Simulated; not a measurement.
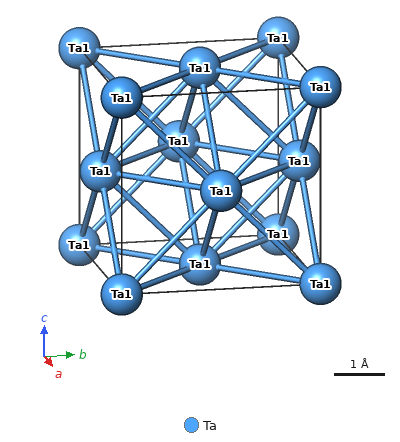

Figure 1. The structure as given in the input (ball-and-stick view of the cell 4 times as large as that of the calculation, set on its symmetry axes, seen slightly off an axis; atoms are numbered from 1 in the order of the input). Near neighbours in the crystal (not all of them lie inside the picture): Ta has 12 Ta at 2.93 Å.

**Ta: a changed input and its effect**

System: Ta (1 atom in the cell).
Method of run 1: DFT PBE, scalar-relativistic, plane waves, PAW, no spin polarisation.

The structure derives from an entry of the Crystallography Open Database. Text and figures count atoms from 1; the logs count them from 0 in places.

### Input, run 1
```yaml
crystal:
  lattice:
    - [0.0, 2.0701843, 2.0701843]
    - [2.0701843, 0.0, 2.0701843]
    - [2.0701843, 2.0701843, 0.0]
  atoms:
    - { symbol: Ta, position: [0.0, 0.0, 0.0] }
basis:
  ecutwfc: 420
kpoints:
  mp_grid: { grid: [18, 18, 18] }
hamiltonian:
  xc: pbe
scf:
  occupations: { method: gaussian, width: 0.1 }
output:
  forces: true
  stress: true
  eigenvalues: true
  populations: true
```

Command:
```bash
dft run input.yaml --threads 1 --pin off --max-ram 1331MiB --backend cpu --events-out ev --progress --plain --runs-dir out
```

Hardware: 1 thread of an x86-64 CPU, shared host.

### Output, shortened to warnings, some set-up lines, iterations and results (run 1)
```
Basis set: ecut = 420 eV, 331 PW (Γ), exchange–correlation on 40×40×40 points (8 copies of the dense FFT grid, shifted against one another)
Symmetry: 48 space group operations
k-points: 195 of 5832
Initial density: superposition of atomic densities (neutral atoms: chi_scale 0, normalization atom), corrected by the library's trained network
[...]
SCF iter   1: F=—  HF=-9931.972261 eV  |F-HF|=—  |Δ(HF+E_count)|=         —  Δρ=2.75e-3  dr2=4.99e-4  ethr=1.77e-3  ⟨swp⟩=5.1  Hψ=12038  notcnv=0
SCF iter   2: F=—  HF=-9931.972331 eV  |F-HF|=—  |Δ(HF+E_count)|=   7.02e-5  Δρ=1.45e-3  dr2=1.33e-4  ethr=3.84e-6  ⟨swp⟩=2.4  Hψ=4603  notcnv=0
SCF iter   3: F=—  HF=-9931.972439 eV  |F-HF|=—  |Δ(HF+E_count)|=   1.08e-4  Δρ=1.75e-4  dr2=1.71e-6  ethr=1.02e-6  ⟨swp⟩=2.0  Hψ=2416  notcnv=0
SCF iter   4: F=—  HF=-9931.972436 eV  |F-HF|=—  |Δ(HF+E_count)|=   2.42e-6  Δρ=6.25e-5  dr2=1.83e-7  ethr=1.31e-8  ⟨swp⟩=2.1  Hψ=2907  notcnv=0
SCF iter   5: F=-9931.972436 eV  HF=-9931.972436 eV  |F-HF|=1.62e-8  |Δ(HF+E_count)|=   3.63e-8  Δρ=1.67e-5  dr2=2.18e-8  ethr=1.41e-9  ⟨swp⟩=2.0  Hψ=2834  notcnv=0
SCF iter   6: F=-9931.972436 eV  HF=-9931.972436 eV  |F-HF|=8.97e-10  |Δ(HF+E_count)|=   1.02e-8  Δρ=5.51e-6  dr2=1.79e-9  ethr=1.68e-10  ⟨swp⟩=2.8  Hψ=7852  notcnv=0
SCF 1 converged in 6 iterations: F = -9931.972436 eV  dr2 = 1.79e-9
SCF converged after 6 iterations
Free energy (F): -9931.972436 eV
Harris-Foulkes:  -9931.972436 eV  (|F-HF|=8.97e-10)
Internal energy: -9931.965684 eV  (E = F + TS)
E sigma→0 (E₀):  -9931.969060 eV
Entropy (-TS):   -0.006752 eV (-6.752 meV/atom)
Fermi energy:    19.361169 eV
--- Per-component energies (eV) ---
  E_band       = -98.799665
  E_kinetic    = 367.064324
  E_local      = -538.703821  (includes V_loc(G=0)·N_el)
  E_nonlocal   = 14.840213
  E_hartree    = 187.769565
  E_xc         = -218.835616
  E_vxc        = -204.534179  (∫ρ·V_xc dr)
  E_paw        = -8396.702877  (= ΣΔE_a)
  E_vpaw       = -113.005181  (= ΣTr[D̂ρ^β])
  E_aug_tail   = 0.000154  (compensation charges beyond the density's cutoff)
  E_ewald      = -1347.397626
  E_smearing   = -0.006752  (= −TS)
  E_closure    = 0.000000  (closes the sum)
  Σ components = -9931.972436   (vs F -9931.972436, Δ=0.00e0)
--- Forces (eV/Å), atoms counted from 1 ---
  atom   1  Ta    -0.00000000    -0.00000000    -0.00000000
  max |Σ_I F_I| component: 1.36e-31 eV/Å
--- Stress (GPa, compression-positive) ---
       12.509644      -0.000000       0.000000
        0.000000      12.509644      -0.000000
       -0.000000      -0.000000      12.509644
  P = ⅓ Tr σ = 12.5096 GPa (125.096 kbar)
--- Löwdin populations: 1 site ---
  site symbol       q [e]
     0     Ta     12.9023
  spilling = 0.007515 (of n_electrons = 13.000000)
```

For run 2 the input was changed thus:
```diff
-  mp_grid: { grid: [18, 18, 18] }
+  mp_grid: { grid: [18, 17, 19] }
+  max_iter: 50
-  populations: true
```

Predict how the results change.

The free energy of run 2 is 0.6 meV per atom lower, which comes mainly from the change of mesh; a solver setting shouldn't move a converged energy. The number of SCF iterations is the same. The irreducible k-points go from 195 to 2908.

### Output, shortened to warnings, some set-up lines, iterations and results (run 2)
```
Warning: crystal.symmetry: narrowed to the stabiliser of the k-point mesh — unitary ops 48 → 2; excluded 46 operations that carry a point of the 18×17×19 mesh (shift [0, 0, 0]) off the mesh (the run samples exactly the mesh kpoints.mp_grid names, as under crystal.symmetry.detect: false, and its converged state has the mesh's symmetry, not the crystal's; ε∞, the Born charges and the force …
Basis set: ecut = 420 eV, 331 PW (Γ), exchange–correlation on 40×40×40 points (8 copies of the dense FFT grid, shifted against one another)
Symmetry: 2 space group operations
k-points: 2908 of 5814
Initial density: superposition of atomic densities (neutral atoms: chi_scale 0, normalization atom), corrected by the library's trained network
[...]
SCF iter   1: F=—  HF=-9931.972856 eV  |F-HF|=—  |Δ(HF+E_count)|=         —  Δρ=2.87e-3  dr2=5.84e-4  ethr=1.77e-3  ⟨swp⟩=5.2  Hψ=179797  notcnv=0
SCF iter   2: F=—  HF=-9931.972934 eV  |F-HF|=—  |Δ(HF+E_count)|=   7.81e-5  Δρ=1.51e-3  dr2=1.53e-4  ethr=4.49e-6  ⟨swp⟩=2.3  Hψ=66533  notcnv=0
SCF iter   3: F=—  HF=-9931.973039 eV  |F-HF|=—  |Δ(HF+E_count)|=   1.05e-4  Δρ=1.74e-4  dr2=1.66e-6  ethr=1.18e-6  ⟨swp⟩=2.0  Hψ=36990  notcnv=0
SCF iter   4: F=—  HF=-9931.973037 eV  |F-HF|=—  |Δ(HF+E_count)|=   2.03e-6  Δρ=6.14e-5  dr2=1.74e-7  ethr=1.28e-8  ⟨swp⟩=1.8  Hψ=40855  notcnv=0
SCF iter   5: F=-9931.973036 eV  HF=-9931.973037 eV  |F-HF|=1.25e-8  |Δ(HF+E_count)|=   3.06e-8  Δρ=1.45e-5  dr2=1.72e-8  ethr=1.34e-9  ⟨swp⟩=2.1  Hψ=43446  notcnv=0
SCF iter   6: F=-9931.973036 eV  HF=-9931.973036 eV  |F-HF|=7.17e-10  |Δ(HF+E_count)|=   7.81e-9  Δρ=4.95e-6  dr2=1.45e-9  ethr=1.32e-10  ⟨swp⟩=2.7  Hψ=111221  notcnv=0
SCF 1 converged in 6 iterations: F = -9931.973036 eV  dr2 = 1.45e-9
SCF converged after 6 iterations
Free energy (F): -9931.973036 eV
Harris-Foulkes:  -9931.973036 eV  (|F-HF|=7.17e-10)
Internal energy: -9931.967023 eV  (E = F + TS)
E sigma→0 (E₀):  -9931.970030 eV
Entropy (-TS):   -0.006014 eV (-6.014 meV/atom)
Fermi energy:    19.352265 eV
--- Per-component energies (eV) ---
  E_band       = -98.819631
  E_kinetic    = 367.053004
  E_local      = -538.666165  (includes V_loc(G=0)·N_el)
  E_nonlocal   = 14.831398
  E_hartree    = 187.747796
  E_xc         = -218.837366
  E_vxc        = -204.536075  (∫ρ·V_xc dr)
  E_paw        = -8396.698218  (= ΣΔE_a)
  E_vpaw       = -112.997284  (= ΣTr[D̂ρ^β])
  E_aug_tail   = 0.000154  (compensation charges beyond the density's cutoff)
  E_ewald      = -1347.397626
  E_smearing   = -0.006014  (= −TS)
  E_closure    = 0.000000  (closes the sum)
  Σ components = -9931.973036   (vs F -9931.973036, Δ=0.00e0)
--- Forces (eV/Å), atoms counted from 1 ---
  atom   1  Ta     0.00000000     0.00000000     0.00000000
  max |Σ_I F_I| component: 0.00e0 eV/Å
--- Stress (GPa, compression-positive) ---
       12.658728      -0.036821       0.035100
       -0.036821      12.636851      -0.023761
        0.035100      -0.023761      12.666901
  P = ⅓ Tr σ = 12.6542 GPa (126.542 kbar)
```

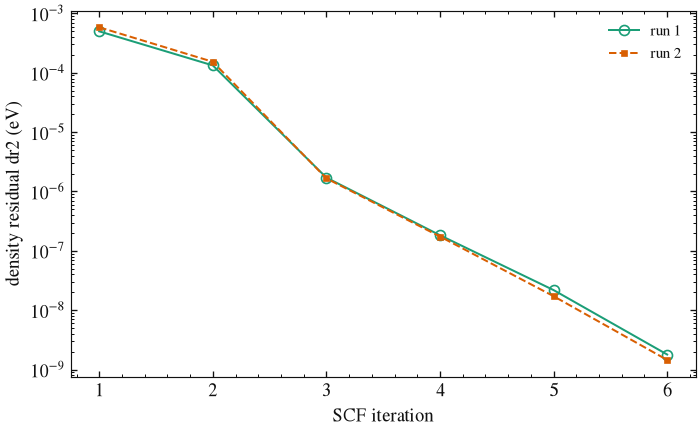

Figure 2. Convergence of the two runs: density residual dr2 against the SCF iteration. Run 1 takes 6 iterations in all, and run 2 takes 6.

### The two runs side by side

| quantity | run 1 | run 2 |
| --- | --- | --- |
| outcome | converged | converged |
| free energy per atom (eV) | −9931.9724 | −9931.9730 |
| energy per atom, smearing taken to zero (eV) | −9931.9691 | −9931.9700 |
| gap on the mesh (eV) | 0.00 | 0.00 |
| pressure (GPa) | 12.51 | 12.65 |
| largest force (eV/Å) | 0.000 | 0.000 |
| SCF iterations | 6 | 6 |
| irreducible k-points | 195 | 2908 |
| plane waves at Γ | 331 | 331 |
| wall time (shared host) | 2.6 s | 26 s |

For run 1: Spin–orbit coupling is left out, which matters for Ta. The cell is under a pressure of 12.5 GPa at this level, so it is not at its volume of zero pressure. For run 2: This input holds a deliberate fault: a mesh that breaks the symmetry (`kpoints.mp_grid.grid`). It hardly changed the energy here: the run converged to that of the sound run within 1 meV per atom. Warnings: the k-point mesh lowers the symmetry that the run can use.
